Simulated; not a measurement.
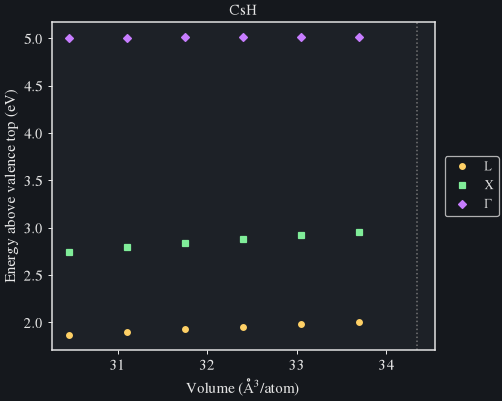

Lowest conduction level at each named k point, counted from the valence-band top at L. One run is left out (dotted line).

System: rocksalt CsH, space group Fm-3m (No. 225), 2 atoms in the primitive cell. The cell is scaled uniformly. Computed with an electronic-structure code: LDA, built-in PAW, no spin polarisation, no spin-orbit coupling, 6×6×6 k mesh, 420 eV cutoff.

```
       volume  L (eV)  X (eV)  Γ (eV)
30.46 Å³/atom    1.87    2.75    5.00
31.10 Å³/atom    1.90    2.79    5.00
31.75 Å³/atom    1.93    2.84    5.01
32.40 Å³/atom    1.95    2.88    5.01
33.05 Å³/atom    1.98    2.92    5.01
33.70 Å³/atom    2.00    2.96    5.01
```

Fill in the row for 34.34 Å³/atom.

Fits through the other points against the logarithm of the volume give 2.03 eV at L, 3.00 eV at X and 5.02 eV at Γ (straight lines). The run itself gives 2.02, 2.99 and 5.01 eV, within 0.01 eV of the estimates.

What are the deformation potentials dE/d ln V?

Straight lines against ln V have slopes of +1.3 eV at L, +2.0 eV at X and +0.1 eV at Γ.

Spin-orbit coupling is left out, which matters for Cs. The PAW data sets were made with another functional. LDA, GGA and most meta-GGA functionals understate gaps. The lowest empty level at Γ is threefold here, not the s-like one.

Run times: 7 timed runs behind this (LDA single point; inputs of 2 atoms) took 0.87 to 1.2 s of wall time each (median 0.92 s), on one thread of Intel Xeon at 2.3 GHz. Launch command: `dft run input.yaml --threads 1 --pin off --max-ram 3584MiB --backend cpu --events-out ev --progress --plain --runs-dir out`. The hosts were shared with other jobs. The program was a development build.
